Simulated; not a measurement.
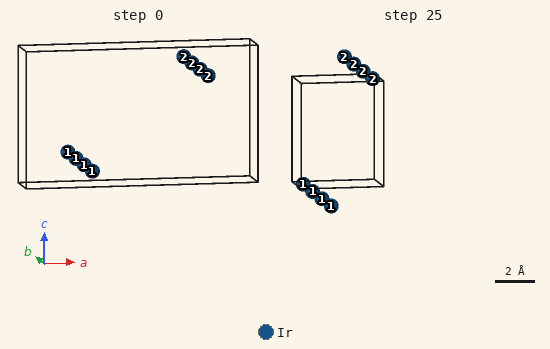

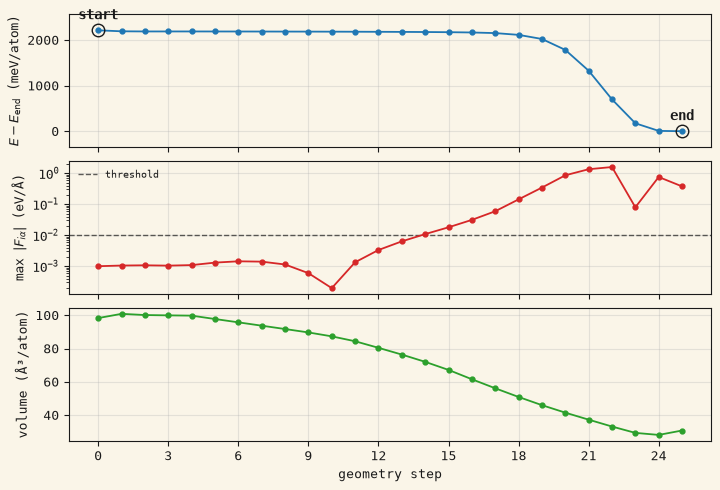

First and last geometry of a relaxation of a crystal of Ir (set up in Pmma), with the history of the run. A ball-and-stick model of the cell of the calculation, seen slightly off an axis.

Case: no spin polarisation.

Computed with DFT PBE, scalar-relativistic, plane waves, PAW. (plane-wave cutoff 420 eV; k-point mesh 4 × 18 × 6; occupations gaussian; smearing width 0.1 eV; no spin polarisation; cell and atoms relaxed; force threshold 0.01 eV/Å; at most 60 steps)

Question: Did the run converge, and what did it change?

Answer: The run was cut off at its time limit before the relaxation converged, so the last structure is only a point on the way. The largest moves relative to the cell, 1.45 Å, are those of Ir1 and Ir2. Ir1 goes along −c. Cell: a 12.238 → 4.355 Å (−64.4 %), b 2.233 → 2.551 Å (+14.2 %), c 7.193 → 5.533 Å (−23.1 %). Volume −68.7 %. Among the contacts that change: Ir1–Ir2 6.558 → 2.435 Å, Ir1–Ir1 2.233 → 2.551 Å. New near contacts form: Ir1–Ir2 (6.56 → 2.43 Å). The space group stays Pmma (No. 51). Over 25 geometry steps the energy falls by 2213 meV per atom. Largest force component: 0.001 eV/Å at the start, 0.38 eV/Å at the end. Pressure: 1.42 GPa at the start and −6.15 GPa at the end.

```csv
step,"E − E(0), meV/atom","largest force component, eV/Å","pressure, GPa","volume, Å³/atom"
0,0.00,0.0010,1.42,98.306
1,-21.39,0.0010,-0.47,100.851
2,-24.65,0.0011,-0.06,100.131
3,-24.73,0.0010,-0.01,99.932
4,-24.77,0.0011,0.00,99.769
5,-25.26,0.0013,0.06,97.738
6,-25.86,0.0014,0.09,95.741
7,-26.59,0.0014,0.11,93.733
8,-27.41,0.0011,0.11,91.721
9,-28.27,0.0006,0.12,89.671
10,-29.48,0.0002,0.02,87.326
11,-30.76,0.0013,-0.06,84.374
12,-32.57,0.0033,-0.09,80.428
13,-34.64,0.0063,-0.12,76.372
14,-37.23,0.0108,-0.17,72.004
15,-40.89,0.0180,-0.25,67.151
16,-47.33,0.0312,-0.43,61.543
17,-60.64,0.0592,-0.65,56.116
18,-99.64,0.1430,-0.69,50.897
19,-189.69,0.3433,-0.99,45.976
20,-429.20,0.8547,-2.69,41.472
21,-885.36,1.3430,-4.88,37.260
22,-1514.36,1.5799,-4.07,33.131
23,-2038.76,0.0795,5.93,29.310
24,-2205.56,0.7536,8.20,28.088
25,-2213.08,0.3752,-6.15,30.738
```

Run time: the PBE cell relaxation behind this (2 atoms in its input) was stopped at its time limit after 11 min of wall time on one thread of Arm Neoverse V2, with a peak memory of 0.66 GiB. The command was `dft run input.yaml --threads 1 --pin off --max-ram 2560MiB --backend cpu --events-out ev --progress --plain --runs-dir out`. The host was shared, and the program was a development build.
